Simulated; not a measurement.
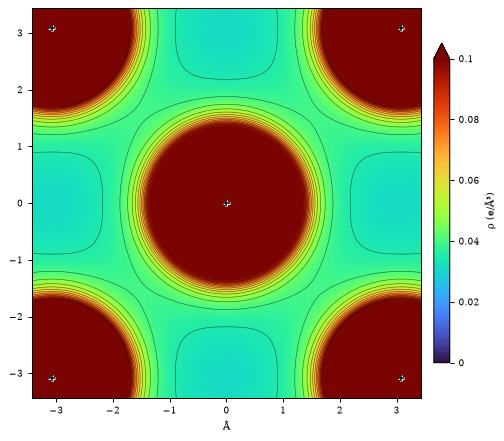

The valence pseudo-density on a plane through atoms (crosses mark nuclei in the plane).

Method: Kohn-Sham DFT of a periodic cell, LDA, built-in PAW.

Candidates:
A. Cd2S, a = 3.88 Å, b = 3.88 Å, c = 5.69 Å, α = 90.00°, β = 90.00°, γ = 120.00°. Space group P3m1; a cell that goes back to a database of computed crystals (as listed there, or changed since), not necessarily the ambient phase; computed pressure about −3 GPa in this cell.
B. Sr, a = 6.16 Å, b = 6.16 Å, c = 6.16 Å, α = 90.00°, β = 90.00°, γ = 90.00°. Space group Fm-3m.
C. Li2O, a = 4.65 Å, b = 4.65 Å, c = 4.65 Å, α = 90.00°, β = 90.00°, γ = 90.00°. Space group Fm-3m; a cell that goes back to a database of computed crystals (as listed there, or changed since), not necessarily the ambient phase; computed pressure about −8 GPa in this cell.

**Which candidate gave the map?**

Candidate B: Sr on the (100) plane of the conventional cell, which holds Sr. Sr–Sr (4.36 Å): ρ at the midpoint is about 0.04 e/Å³.

Wall time of the runs: LDA band structure (3 atoms), 1.9 s; LDA single point (2 runs), 0.96 to 3.6 s each. They ran on one thread of Intel Xeon at 2.3 GHz. The times give a sense of scale, and aren't a controlled comparison. The hosts were shared with other jobs. The program was a development build.
